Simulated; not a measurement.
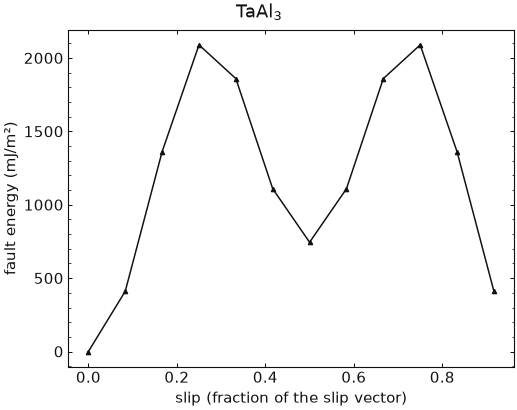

Fault energy against slip for TaAl₃, space group I4/mmm (No. 139).

The points at slip 0.5833, 0.6667, 0.75, 0.8333 and 0.9167 follow from computed ones by symmetry.

The highest fault energy among the points, a lower bound to the barrier to rigid slip along this vector, is 2090 mJ/m² at slip 0.25; a local minimum of 745 mJ/m² at slip 0.5 lies on this line, which needn't make it a metastable fault. The spacing at cut is 2.14 Å.

Calculation: rigid slide of a crystal across a plane by tilting cell vector c, one fault a cell, unrelaxed, by plane-wave density functional theory with PAW datasets, free energies less that of the undisturbed cell; scalar-relativistic. Level: PBE, no spin polarisation.

- wave cutoff: 420 eV
- k mesh: 12×12×3
- occupations: Gaussian
- smearing width: 0.15 eV
- k shift: (0, 0, 0) (mesh steps)
- start: relaxed
- height of the cut: 0 (fraction of cell vector c)
- slip vector: (1, -1) (multiples of cell vectors a and b)

Structure:
```yaml
crystal:
  lattice:
    - [-3.85917, 0.00000, 0.00000]
    - [0.00000, -3.85917, 0.00000]
    - [0.00000, 0.00000, 17.12986]
  atoms:
    - { symbol: Ta, position: [0.00000, 0.00000, 0.18750] }
    - { symbol: Ta, position: [0.50000, 0.50000, 0.93750] }
    - { symbol: Ta, position: [0.00000, 0.00000, 0.68750] }
    - { symbol: Ta, position: [0.50000, 0.50000, 0.43750] }
    - { symbol: Al, position: [0.50000, 0.50000, 0.18750] }
    - { symbol: Al, position: [0.00000, 0.00000, 0.93750] }
    - { symbol: Al, position: [0.50000, 0.50000, 0.68750] }
    - { symbol: Al, position: [0.00000, 0.00000, 0.43750] }
    - { symbol: Al, position: [0.50000, 0.00000, 0.31250] }
    - { symbol: Al, position: [0.00000, 0.50000, 0.06250] }
    - { symbol: Al, position: [0.50000, 0.00000, 0.81250] }
    - { symbol: Al, position: [0.00000, 0.50000, 0.56250] }
    - { symbol: Al, position: [0.00000, 0.50000, 0.31250] }
    - { symbol: Al, position: [0.50000, 0.00000, 0.06250] }
    - { symbol: Al, position: [0.00000, 0.50000, 0.81250] }
    - { symbol: Al, position: [0.50000, 0.00000, 0.56250] }
```

Run times: 7 of the runs behind this (PBE single point; inputs of 16 atoms) needed 35 s to 2.3 min of wall time each (median 83 s), on 2 threads of Arm Neoverse V1. Launch command: `dft run input.yaml --threads 2 --pin off --max-ram 5120MiB --backend cpu --events-out ev --progress --plain --runs-dir out`. The hosts were shared with other jobs. The program was a development build.
